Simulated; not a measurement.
Here is a crystal structure:

```
Y P
1.0
     5.77305    0.00000    0.00000
     0.00000    5.77305    0.00000
     0.00000    0.00000    5.77305
Y P
4 4
Direct
  0.50000 0.00000 0.00000
  0.50000 0.50000 0.50000
  0.00000 0.00000 0.50000
  0.00000 0.50000 0.00000
  0.00000 0.00000 0.00000
  0.00000 0.50000 0.50000
  0.50000 0.00000 0.50000
  0.50000 0.50000 0.00000
```

**Give a crystallographic description of this input.**

The structure is one of YP. It belongs to space group Fm-3m (No. 225) and has a face-centred cubic lattice. The structure is of the kind named rock salt (NaCl type). One cell contains 4 Y, 4 P, 8 atoms in all. Each Y atom is coordinated by six P in an octahedral arrangement at 2.89 Å. Each P atom is coordinated by six Y in an octahedral arrangement at 2.89 Å. The bonds build a three-dimensional framework.

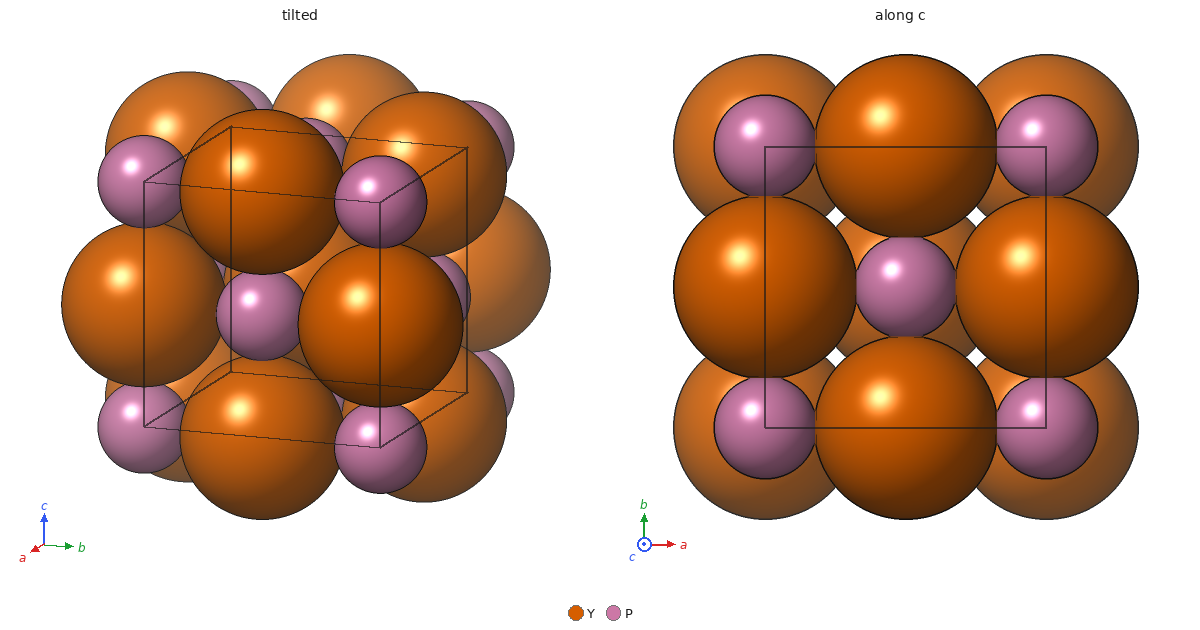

A space-filling rendering, viewed slightly off an axis and along the c axis. The parallelepiped is the conventional unit cell. Colours: yttrium orange, phosphorus pink.

Origin of the cell: a structure as deposited in the Crystallography Open Database. Earlier steps of the study may have refined or changed the cell and positions. It was the input of a calculation with the program.

Cost: the LDA single point behind this (2 atoms in its input) took 2.8 s (wall time) on one thread (processor not recorded). Launch command: `dft run input.yaml --threads 1 --pin off --max-ram 1331MiB --backend cpu --events-out ev --progress --plain --runs-dir out`. The program was a development build.
